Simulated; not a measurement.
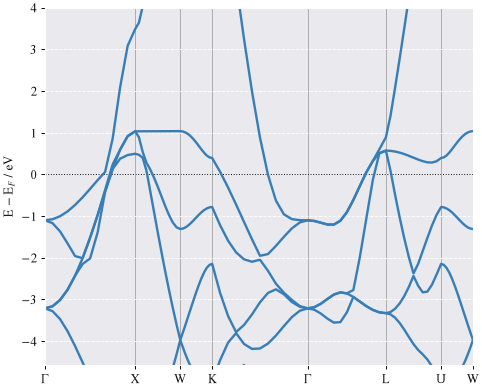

Band structure. Energies are counted from the Fermi level. The path runs straight from each named point to the next.

### Which of these calculations gave it?
A. fcc Rh, space group Fm-3m (No. 225), 1 atom in the primitive cell (cubic a = 3.796 Å); r2SCAN
B. PtCu3, space group Pm-3m (No. 221), 4 atoms in the cell (cubic a = 3.710 Å); PBEsol+SOC
C. MoN2, space group P4/mbm, 6 atoms in the cell (a = 4.348 Å, c = 2.767 Å (tetragonal axes)); PBEsol+U

A. A metal: 4 bands cross the Fermi level along this path. Bands cross the Fermi level on Γ–X, X–W, K–Γ, Γ–L and L–U, and not on W–K and U–W. A face-centred cubic lattice: the path Γ–X–W–K–Γ–L–U–W runs through the special points of its Brillouin zone.

Level of theory: r2SCAN, all-electron LAPW, no spin polarisation, no spin-orbit coupling, 12×12×12 k mesh, Fermi-Dirac smearing of 0.05 eV.

Bands are joined in order of energy, so crossings between the computed points show as kinks or gaps.

Run times: 3 timed runs behind this needed 9 to 55 s of wall time each, on 1 to 2 threads of Arm Neoverse V1 or Arm Neoverse V2. The hosts were shared with other jobs. The program was a development build.
